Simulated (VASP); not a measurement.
```cif
data_structure
_symmetry_space_group_name_H-M 'P 1'
_symmetry_Int_Tables_number 1
_cell_length_a 4.4290
_cell_length_b 4.4290
_cell_length_c 16.7275
_cell_angle_alpha 90.000
_cell_angle_beta 90.000
_cell_angle_gamma 90.000
_cell_volume 328.13
loop_
_atom_site_label
_atom_site_type_symbol
_atom_site_fract_x
_atom_site_fract_y
_atom_site_fract_z
_atom_site_occupancy
I1 I 0.00000 0.00000 0.00000 1
I2 I 0.50000 0.50000 0.50000 1
I3 I 0.00000 0.50000 0.25000 1
I4 I 0.50000 0.00000 0.75000 1
Na1 Na 0.00000 0.00000 0.50000 1
Na2 Na 0.50000 0.50000 0.00000 1
Na3 Na 0.50000 0.00000 0.25000 1
Na4 Na 0.00000 0.50000 0.75000 1
```

Space group I4₁/amd; a cell that goes back to a database of computed crystals (as listed there, or changed since), not necessarily the ambient phase.

The calculation used VASP, Kohn-Sham DFT of a periodic cell, LDA, VASP PAW LDA potentials, recommended.

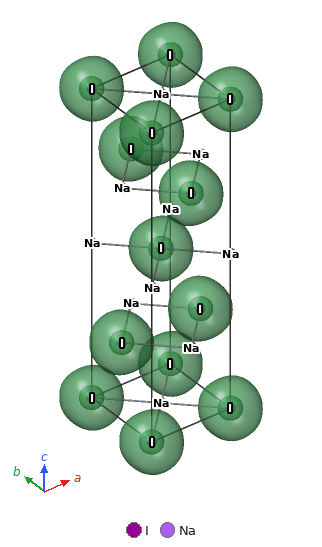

NaI. Isosurface of the electron localisation function at 0.8 (green), seen at an oblique angle. Core shells and regions of very low density are left out. Sticks mark near contacts.

Core electrons are frozen (PAW), and the valence fields are smoothed inside the atomic spheres.

Question: What do the ELF domains correspond to?

Answer: The surface consists of four regions wrapped around I (the valence shell of each), counted in one cell of 8 atoms. Regions shared between cells count once. Profiles from the grid: Na–I (3.13 Å): the ELF is about 0.70 at the midpoint; a largely ionic contact.

Cost: the LDA single point behind this (4 atoms in its input) took 8 min of wall time on one MPI rank of Intel Xeon Platinum 8488C (Sapphire Rapids). Command: `mpirun -np 1 vasp_std > vasp.out`. The host was shared, so the time is rough.
